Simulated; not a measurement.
# Si$_{3}$N$_{4}$: what the fields show

```yaml
crystal:
  lattice:
    - [7.60566, 0.00000, 0.00000]
    - [-3.80283, 6.58670, 0.00000]
    - [0.00000, 0.00000, 2.90565]
  atoms:
    - { symbol: Si, position: [0.23061, 0.82457, 0.75000] }
    - { symbol: Si, position: [0.40604, 0.23061, 0.25000] }
    - { symbol: Si, position: [0.82457, 0.59396, 0.25000] }
    - { symbol: Si, position: [0.17543, 0.40604, 0.75000] }
    - { symbol: Si, position: [0.59396, 0.76939, 0.75000] }
    - { symbol: Si, position: [0.76939, 0.17543, 0.25000] }
    - { symbol: N, position: [0.33333, 0.66667, 0.75000] }
    - { symbol: N, position: [0.66667, 0.33333, 0.25000] }
    - { symbol: N, position: [0.96874, 0.66968, 0.75000] }
    - { symbol: N, position: [0.29906, 0.96874, 0.25000] }
    - { symbol: N, position: [0.66968, 0.70094, 0.25000] }
    - { symbol: N, position: [0.33032, 0.29906, 0.75000] }
    - { symbol: N, position: [0.03126, 0.33032, 0.25000] }
    - { symbol: N, position: [0.70094, 0.03126, 0.75000] }
```

Space group P6₃/m; a cell that goes back to a database of computed crystals (as listed there, or changed since), not necessarily the ambient phase; started from the database structure prototype, which need not be the ambient phase.

Method: DFT, r2SCAN, plane waves, PAW.

Core electrons are frozen (PAW), and the valence fields are smoothed inside the atomic spheres.

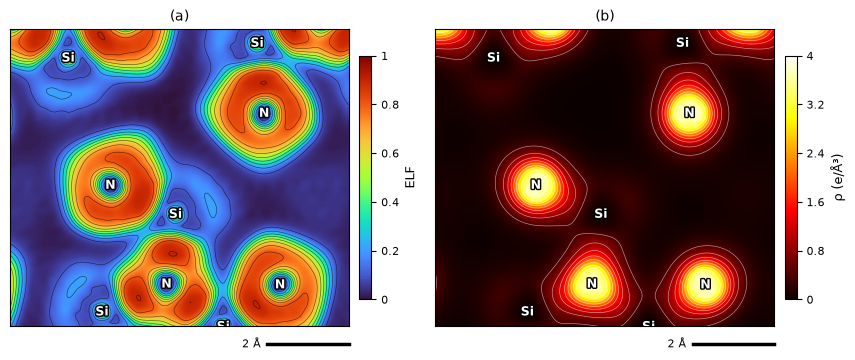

Figure 1. (a) ELF; (b) valence pseudo-density on the (001) plane of the conventional cell.

Q: Describe what can be read from this map.

A:
- The section cuts through Si and N sites.
- Si–N (1.73 Å): ρ is about 1.1 e/Å³ halfway; the ELF peaks at about 0.90 between the atoms; a shared but strongly polarised pair.
- Between the atoms the lowest density in this plane is 0.007 e/Å³.
- The ELF also peaks beside N, away from the bonds: lone-pair regions.

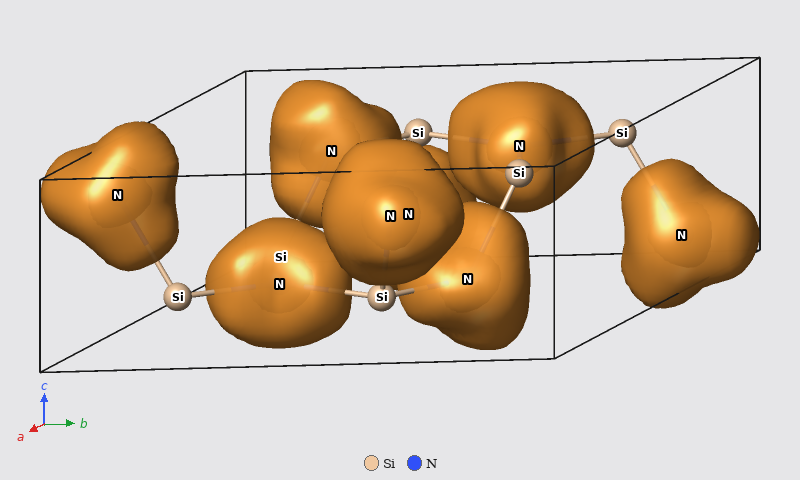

Figure 2. Isosurface of the electron localisation function at 0.7 (orange), seen slightly off an axis. Core shells and regions of very low density are left out. Sticks mark near contacts.

Q: What do the ELF domains correspond to?

A: At this value the surface marks out eight regions on N in which the atom's valence shell and bonds are merged, counted in one cell of 14 atoms. Regions shared between cells count once.

Q: Metal or insulator at this level of theory?

A: It is gapped, with a Kohn–Sham gap of 5.0 eV on the k-point mesh, an upper bound to the gap of this method.

Cost: the r2SCAN relaxation behind this (14 atoms in its input) took 47 s of wall time on one NVIDIA H100 GPU, with 2 threads of AMD EPYC 7R13 (Zen 3). The host was shared, and the program was a development build.
